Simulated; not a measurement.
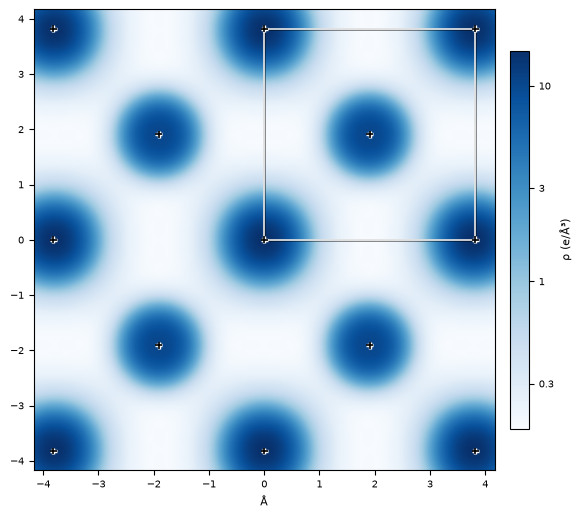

The valence electron density on a plane through atoms (crosses mark nuclei in the plane).

Level of theory: Kohn-Sham DFT of a periodic cell, PBE, built-in PAW.

Candidates:
A. TiRh3, a = 3.82 Å, b = 3.82 Å, c = 3.82 Å, α = 90.00°, β = 90.00°, γ = 90.00°. Space group Pm-3m; computed pressure about 5 GPa in this cell.
B. BW, a = 3.10 Å, b = 3.16 Å, c = 4.53 Å, α = 110.44°, β = 90.00°, γ = 90.00°. Space group P1; a structure from a database of computed crystals, not necessarily the ambient phase; changed on purpose from its base cell (atoms moved at random by about 0.05 A); not relaxed (largest force 1.3 eV/Å); computed pressure about 6 GPa in this cell.
C. BaTiO3, a = 4.01 Å, b = 4.01 Å, c = 4.01 Å, α = 90.00°, β = 90.00°, γ = 90.00°. Space group P1; changed on purpose from its base cell (atoms moved at random by about 0.05 A); not relaxed (largest force 0.7 eV/Å).

Which candidate gave the map?

Answer. Candidate A: TiRh3 on the (010) plane of the conventional cell, which holds Rh and Ti. Ti–Rh (2.70 Å): the density is about 0.31 e/Å³ at the midpoint.

Cost: 3 timed runs behind this (PBE single point; inputs of 4 to 5 atoms) took 1.8 to 24 s of wall time each, on 2 threads of Arm Neoverse V1. Launch command: `dft run input.yaml --threads 2 --pin off --max-ram 5120MiB --backend cpu --events-out ev --progress --plain --runs-dir out`. The hosts were shared, so the times are rough. The program was a development build.
